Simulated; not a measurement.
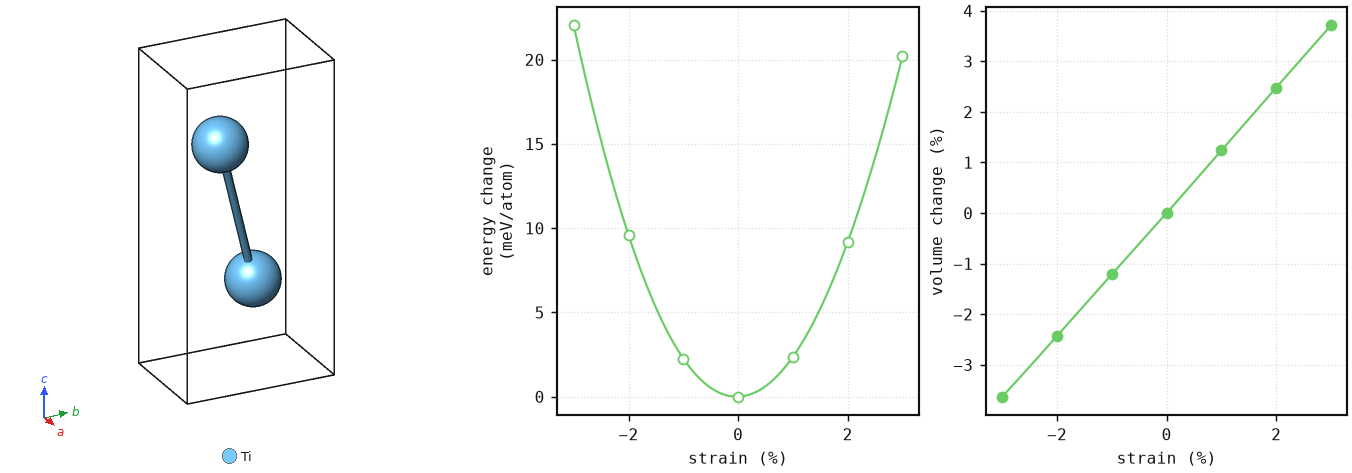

The figure shows the energy change and volume change against strain for Ti, space group P6_3/mmc (No. 194). The cell is drawn beside the plot.

Starting cell:
```xyz
2
Lattice="2.9358 0.0000 0.0000 -1.4679 2.5425 0.0000 0.0000 0.0000 4.6362" Properties=species:S:1:pos:R:3 pbc="T T T"
Ti    0.0000    1.6950    1.1590
Ti    1.4679    0.8475    3.4771
```

Calculation: energy, stress and cell of a relaxed crystal along a series of strains, atoms and what the cell freedom names relaxed within the symmetry; plane waves with PAW datasets, Γ-centred k mesh; energies extrapolated to zero smearing. Level: r2SCAN, no spin polarisation.

```
       setting                      value
   wave cutoff                     500 eV
        k mesh                   24×24×12
   occupations                   Gaussian
smearing width                     0.1 eV
   strain kind    biaxial in the ab plane
  cell freedom  length and tilt of c free
```

Question: Is the given structure stable along this path?

Answer: Yes: the energy rises on both sides of the starting structure, which is therefore a minimum along this path.

Question: What does the volume change do across the range?

Answer: It rises from −3.63 % at strain −3 % to 3.71 % at 3 %.

Question: Is there a gap?

Answer: No, the levels on the k mesh show a metal at every point.

Wall-clock times with 2 atoms in the input: r2SCAN single point, 59 s; r2SCAN cell relaxation (6 runs), 2.8 to 3.4 min each. They ran on one thread of Intel Xeon at 2.5 GHz (Skylake/Cascade Lake). Launch command: `dft run input.yaml --threads 1 --pin off --max-ram 2560MiB --backend cpu --events-out ev --progress --plain --runs-dir out`. This isn't a like-for-like benchmark. The hosts were shared, and the program was a development build.
